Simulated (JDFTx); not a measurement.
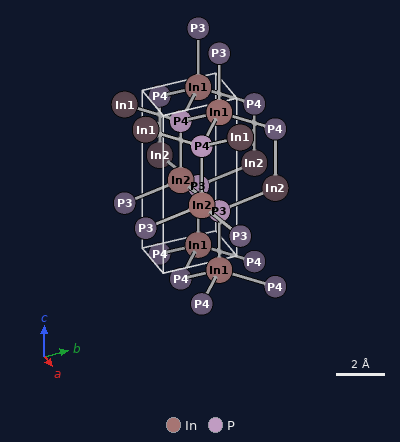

*The structure as given in the input (ball-and-stick view of the cell of the calculation, repeated 2 × 1 × 1, seen slightly off an axis; neighbours outside the cell are drawn fainter; atoms are numbered from 1 in the order of the input).*

Near neighbours in the crystal (not all of them lie inside the picture): In has 4 P at 2.59 to 2.60 Å; P has 4 In at 2.59 to 2.60 Å.

**Run report: InP, single-point calculation at one volume of an equation of state**

- system: InP (P6₃mc, 4 atoms in the cell)
- method: Kohn-Sham DFT of a periodic cell, PBE, PseudoDojo-SR-PBE-0.5-standard, no spin polarisation (JDFTx 1.7.0 (patched build))

The structure derives from a Materials Project entry. It belongs to a series of runs on one base structure; here: volume scaled by 1.04.

## The program's output
```
*************** JDFTx 1.7.0 (patched build) ***************

Input parsed successfully to the following command list (including defaults):
[... the input with its defaults ...]

---------- Setting up symmetries ----------

Found 24 point-group symmetries of the bravais lattice
Found 12 space-group symmetries with basis
Applied RMS atom displacement 4.60739e-10 bohrs to make symmetries exact.

---------- Initializing the Grid ----------
R =
[      7.98024     -3.99012            0  ]
[            0      6.91109            0  ]
[            0            0      13.0958  ]
unit cell volume = 722.262
G =
[   0.787343   0.454573         -0  ]
[          0   0.909145          0  ]
[          0         -0   0.479786  ]
Minimum fftbox size, Smin = [  64  64  100  ]
Chosen fftbox size, S = [  64  64  100  ]

---------- Initializing tighter grid for wavefunction operations ----------
R =
[      7.98024     -3.99012            0  ]
[            0      6.91109            0  ]
[            0            0      13.0958  ]
unit cell volume = 722.262
G =
[   0.787343   0.454573         -0  ]
[          0   0.909145          0  ]
[          0         -0   0.479786  ]
Minimum fftbox size, Smin = [  44  44  72  ]
Chosen fftbox size, S = [  48  48  72  ]

---------- Exchange Correlation functional ----------
Initalized PBE GGA exchange.
Initalized PBE GGA correlation.

---------- Setting up pseudopotentials ----------
Width of ionic core gaussian charges (only for fluid interactions / plotting) set to 0

Reading pseudopotential file 'pseudo/In.upf':
  'In' pseudopotential, 'PBE' functional
  Generated using ONCVPSP code by D. R. Hamann
  13 valence electrons, 3 orbitals, 6 projectors, 1001 radial grid points, with lMax = 2
    4D    l: 2   occupation: 10.0   eigenvalue: -0.684392
    5S    l: 0   occupation:  2.0   eigenvalue: -0.301765
    5P    l: 1   occupation:  1.0   eigenvalue: -0.092561
  Core radius for overlap checks: 2.17 bohrs.

Reading pseudopotential file 'pseudo/P.upf':
  'P' pseudopotential, 'PBE' functional
  Generated using ONCVPSP code by D. R. Hamann
  5 valence electrons, 2 orbitals, 6 projectors, 1001 radial grid points, with lMax = 2
    3S    l: 0   occupation:  2.0   eigenvalue: -0.513364
    3P    l: 1   occupation:  3.0   eigenvalue: -0.202372
  Core radius for overlap checks: 1.66 bohrs.

Initialized 2 species with 4 total atoms.

Folded 1 k-points by 7x7x4 to 196 k-points.

---------- Setting up k-points, bands, fillings ----------
Adding inversion symmetry to k-mesh for non-inversion-symmetric unit cell.
Reduced to 24 k-points under symmetry.
Computing the number of bands and number of electrons
Calculating initial fillings.
nElectrons:  36.000000   nBands: 25   nStates: 24

----- Setting up reduced wavefunction bases (one per k-point) -----
average nbasis = 7142.026 , ideal nbasis = 7143.163

---------- Setting up ewald sum ----------
Optimum gaussian width for ewald sums = 2.840959 bohr.
Real space sum over 1089 unit cells with max indices [  5  5  4  ]
Reciprocal space sum over 2873 terms with max indices [  6  6  8  ]

---------- Allocating electronic variables ----------
Initializing wave functions:  linear combination of atomic orbitals
In pseudo-atom occupations:   s ( 2 )  p ( 1 )  d ( 10 )
P pseudo-atom occupations:   s ( 2 )  p ( 3 )
	FillingsUpdate:  mu: +0.271150504  nElectrons: 36.000000
LCAOMinimize: Iter:   0  F: -126.4740934643839978  |grad|_K:  2.756e-03  alpha:  1.000e+00
	FillingsUpdate:  mu: +0.249404775  nElectrons: 36.000000
LCAOMinimize: Iter:   1  F: -126.5066982785179590  |grad|_K:  7.557e-05  alpha:  4.690e-01  linmin: -3.066e-01  cgtest:  8.838e-01
LCAOMinimize: Encountered beta<0, resetting CG.
[... 5 lines of inner loops ...]
LCAOMinimize: Iter:   4  F: -126.5067267995585638  |grad|_K:  9.074e-08  alpha:  9.352e-01  linmin:  4.459e-04  cgtest: -4.708e-03
	FillingsUpdate:  mu: +0.249038621  nElectrons: 36.000000
LCAOMinimize: Iter:   5  F: -126.5067267996111582  |grad|_K:  1.958e-08  alpha:  7.366e-01  linmin: -9.524e-03  cgtest:  2.006e-02
LCAOMinimize: Converged (|Delta F|<1.000000e-06 for 2 iters).

-------- Electronic minimization -----------
Will mix electronic density at each iteration.
	FillingsUpdate:  mu: +0.249038621  nElectrons: 36.000000
	FillingsUpdate:  mu: +0.240831736  nElectrons: 36.000000
SCF: Cycle:  0   F: -126.578875702695214   dF: -7.215e-02   |Residual|: 5.830e-02   |deigs|: 3.125e-02
	FillingsUpdate:  mu: +0.241277228  nElectrons: 36.000000
SCF: Cycle:  1   F: -126.580885156499278   dF: -2.009e-03   |Residual|: 3.480e-02   |deigs|: 3.725e-03
	FillingsUpdate:  mu: +0.243575793  nElectrons: 36.000000
SCF: Cycle:  2   F: -126.581177673822566   dF: -2.925e-04   |Residual|: 5.208e-03   |deigs|: 3.849e-03
	FillingsUpdate:  mu: +0.244131203  nElectrons: 36.000000
SCF: Cycle:  3   F: -126.581222754197171   dF: -4.508e-05   |Residual|: 2.820e-03   |deigs|: 3.649e-04
	FillingsUpdate:  mu: +0.244760863  nElectrons: 36.000000
SCF: Cycle:  4   F: -126.581233586600163   dF: -1.083e-05   |Residual|: 1.212e-03   |deigs|: 6.628e-04
	FillingsUpdate:  mu: +0.244838823  nElectrons: 36.000000
SCF: Cycle:  5   F: -126.581236870445935   dF: -3.284e-06   |Residual|: 2.199e-04   |deigs|: 1.077e-04
	FillingsUpdate:  mu: +0.244868551  nElectrons: 36.000000
SCF: Cycle:  6   F: -126.581238254651026   dF: -1.384e-06   |Residual|: 1.241e-04   |deigs|: 4.500e-05
	FillingsUpdate:  mu: +0.244867278  nElectrons: 36.000000
SCF: Cycle:  7   F: -126.581239185058962   dF: -9.304e-07   |Residual|: 6.119e-05   |deigs|: 5.226e-05
	FillingsUpdate:  mu: +0.244871477  nElectrons: 36.000000
SCF: Cycle:  8   F: -126.581239702854091   dF: -5.178e-07   |Residual|: 2.120e-05   |deigs|: 4.123e-05
	FillingsUpdate:  mu: +0.244870504  nElectrons: 36.000000
SCF: Cycle:  9   F: -126.581239999102678   dF: -2.962e-07   |Residual|: 1.382e-05   |deigs|: 8.185e-05
	FillingsUpdate:  mu: +0.244869761  nElectrons: 36.000000
SCF: Cycle: 10   F: -126.581240178219332   dF: -1.791e-07   |Residual|: 5.407e-06   |deigs|: 4.706e-05
	FillingsUpdate:  mu: +0.244869540  nElectrons: 36.000000
SCF: Cycle: 11   F: -126.581240274235483   dF: -9.602e-08   |Residual|: 6.599e-06   |deigs|: 5.695e-05
	FillingsUpdate:  mu: +0.244869525  nElectrons: 36.000000
SCF: Cycle: 12   F: -126.581240339685692   dF: -6.545e-08   |Residual|: 7.898e-06   |deigs|: 5.304e-05
	FillingsUpdate:  mu: +0.244869660  nElectrons: 36.000000
SCF: Cycle: 13   F: -126.581240368807215   dF: -2.912e-08   |Residual|: 1.242e-05   |deigs|: 2.157e-05
	FillingsUpdate:  mu: +0.244869669  nElectrons: 36.000000
SCF: Cycle: 14   F: -126.581240386354466   dF: -1.755e-08   |Residual|: 1.453e-05   |deigs|: 1.937e-05
	FillingsUpdate:  mu: +0.244869626  nElectrons: 36.000000
SCF: Cycle: 15   F: -126.581240395566184   dF: -9.212e-09   |Residual|: 1.409e-05   |deigs|: 1.610e-05
	FillingsUpdate:  mu: +0.244869474  nElectrons: 36.000000
SCF: Cycle: 16   F: -126.581240401128213   dF: -5.562e-09   |Residual|: 8.161e-06   |deigs|: 2.241e-05
	FillingsUpdate:  mu: +0.244869424  nElectrons: 36.000000
SCF: Cycle: 17   F: -126.581240403333354   dF: -2.205e-09   |Residual|: 5.431e-06   |deigs|: 1.517e-05
	FillingsUpdate:  mu: +0.244869524  nElectrons: 36.000000
SCF: Cycle: 18   F: -126.581240405377997   dF: -2.045e-09   |Residual|: 5.768e-06   |deigs|: 2.902e-05
	FillingsUpdate:  mu: +0.244869528  nElectrons: 36.000000
SCF: Cycle: 19   F: -126.581240406161513   dF: -7.835e-10   |Residual|: 5.684e-06   |deigs|: 1.569e-05
	FillingsUpdate:  mu: +0.244869604  nElectrons: 36.000000
SCF: Cycle: 20   F: -126.581240406751746   dF: -5.902e-10   |Residual|: 6.462e-06   |deigs|: 2.400e-05
SCF: Converged (|Delta E|<1.000000e-09 for 2 iters).

Setting wave functions to eigenvectors of Hamiltonian

# Stress tensor in Cartesian coordinates [Eh/a0^3]:
[  2.09959e-05            0            0  ]
[            0  2.09959e-05            0  ]
[            0            0  2.13222e-05  ]

# Ionic positions in lattice coordinates:
ion In   0.333333333333333   0.666666666666667   0.000196250000000 1
ion In   0.666666666666667   0.333333333333333   0.500196250000000 1
ion P   0.333333333333333   0.666666666666667   0.374804750000000 1
ion P   0.666666666666667   0.333333333333333   0.874804750000000 1

# Forces in Cartesian coordinates:
force In  -0.000000000000000  -0.000000000000000  -0.000140243583820 1
force In   0.000000000000000   0.000000000000000  -0.000140243583820 1
force P   0.000000000000000   0.000000000000000   0.000139336873087 1
force P   0.000000000000000  -0.000000000000000   0.000139336873087 1

# Energy components:
   Eewald =      -87.8178214266414727
       EH =       37.8883230538904527
     Eloc =     -113.7590000972274424
      Enl =      -27.6983937671673957
      Exc =      -44.1743831465339341
 Exc_core =       20.2072271763170050
       KE =       88.7728122116115799
-------------------------------------
     Etot =     -126.5812359957512001
       TS =        0.0000044110005510
-------------------------------------
        F =     -126.5812404067517463

IonicMinimize: Iter:   0  F: -126.581240406751746  |grad|_K:  8.071e-05
IonicMinimize: Converged (|grad|_K<1.000000e-04).

#--- Lowdin population analysis ---
# oxidation-state In +0.332 +0.332
# oxidation-state P -0.296 -0.296

Dumping 'run.eigStats' ...
	eMin: -0.289584 at state 9 ( [ +0.000000 +0.428571 +0.000000 ] spin 0 )
	HOMO: +0.236157 at state 0 ( [ +0.000000 +0.000000 +0.000000 ] spin 0 )
	mu  : +0.244870
	LUMO: +0.251923 at state 0 ( [ +0.000000 +0.000000 +0.000000 ] spin 0 )
	eMax: +0.516041 at state 10 ( [ +0.000000 +0.428571 +0.250000 ] spin 0 )
	HOMO-LUMO gap: +0.015766
	Optical gap  : +0.015766 at state 0 ( [ +0.000000 +0.000000 +0.000000 ] spin 0 )
Done!
```

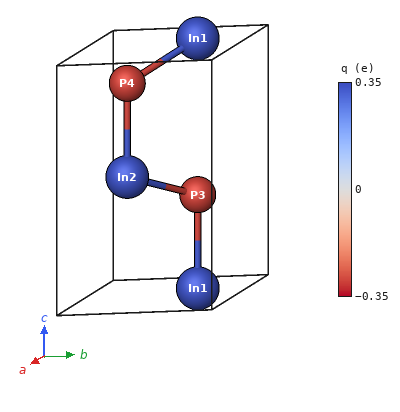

*Löwdin charges, as the colour of each atom (ball-and-stick view of the cell of the calculation, seen slightly off an axis; atoms are numbered from 1 in the order of the input).*

By element: In +0.33 and P −0.30 e.

The run was set up as follows.

## Input file
```
lattice \
    7.9802387888    -3.9901193942     0.0000000000 \
    0.0000000000     6.9110895193     0.0000000000 \
    0.0000000000     0.0000000000    13.0958025378
coords-type Lattice
ion In     0.3333333333     0.6666666667     0.0001962500 1
ion In     0.6666666667     0.3333333333     0.5001962500 1
ion P      0.3333333333     0.6666666667     0.3748047500 1
ion P      0.6666666667     0.3333333333     0.8748047500 1

ion-species pseudo/In.upf
ion-species pseudo/P.upf
elec-cutoff 35 280
elec-ex-corr gga-PBE
kpoint-folding 7 7 4
elec-smearing Fermi 0.0018374661
elec-n-bands 25
electronic-SCF nIterations 100 energyDiffThreshold 1e-09
electronic-minimize nIterations 30 energyDiffThreshold 1e-7
forces-output-coords Cartesian

dump-name run.$VAR
dump End Ecomponents EigStats BandEigs Kpoints Forces Stress ElecDensity Dtot KEdensity
```

Run as:
```bash
jdftx -c 1 -i InP.in -o InP.out
```

## Summary

| quantity | value |
| --- | --- |
| outcome | converged |
| space group (tolerance 0.01 Å) | P6₃mc (186) |
| electrons treated | 36 |
| free energy | −3444.4510 eV |
| Fermi energy | 6.663 eV |
| gap on the k-point mesh | 0.43 eV |
| pressure | −0.62 GPa |
| largest force (length of the vector) | 0.007 eV/Å |
| hardware | 1 thread of Arm Neoverse V1, 24 GiB of memory available, shared host |
| wall time | 5.4 min |
| peak memory | 0.36 GiB |
